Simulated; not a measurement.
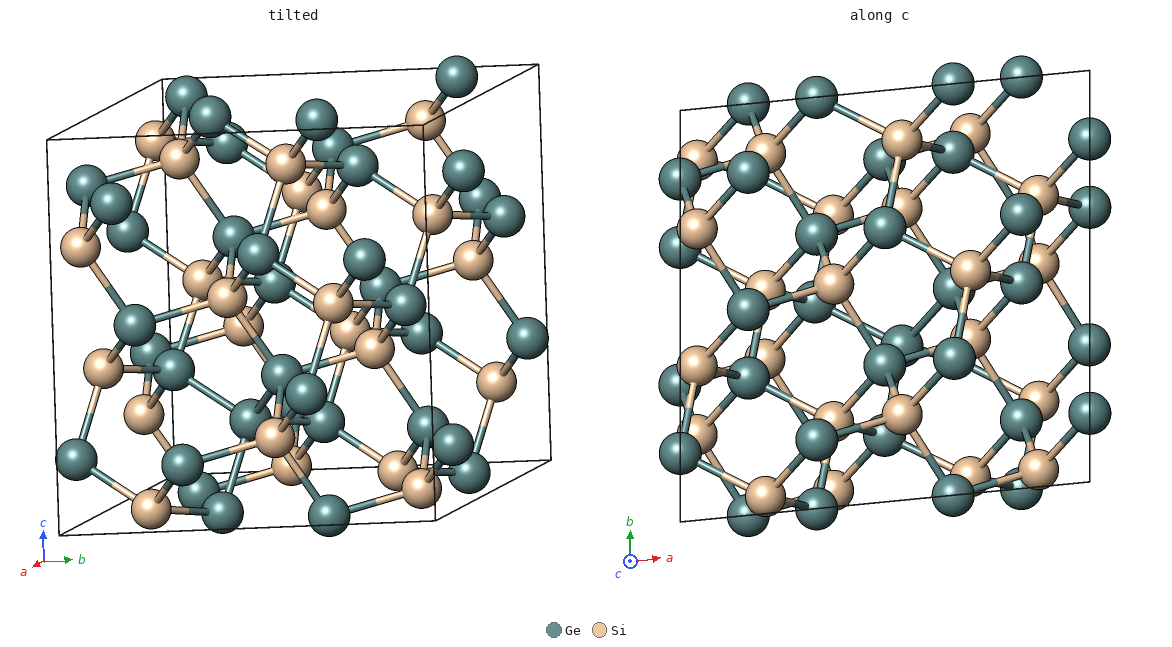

Shown here is a ball-and-stick view of the crystal, taken slightly off an axis and along the c axis. The edges of the simulation cell are marked. Cell: a = 10.226 Å, b = 10.226 Å, c = 10.226 Å, α = 83.80°, β = 83.80°, γ = 83.80°.

- Composition: Si23Ge25.
- The structure has R3 (No. 146) symmetry and a rhombohedral (trigonal R) lattice.
- In the cell are 23 Si, 25 Ge, which makes 1 formula unit.
- Within bonding distance, the neighbour counts come to Si 4 and Ge 4.

Provenance: a structure listed in the Materials Project, repeated into a supercell with a point defect put in. The atoms were relaxed in a fixed cell with the program, DFT PBE, scalar-relativistic, plane waves, PAW.

Timing: a run of the PBE relaxation behind this (48 atoms in its input) needed 7.8 min on 4 threads of Arm Neoverse N1, with a peak memory of 4.7 GiB. The host was shared, and the program was a development build.
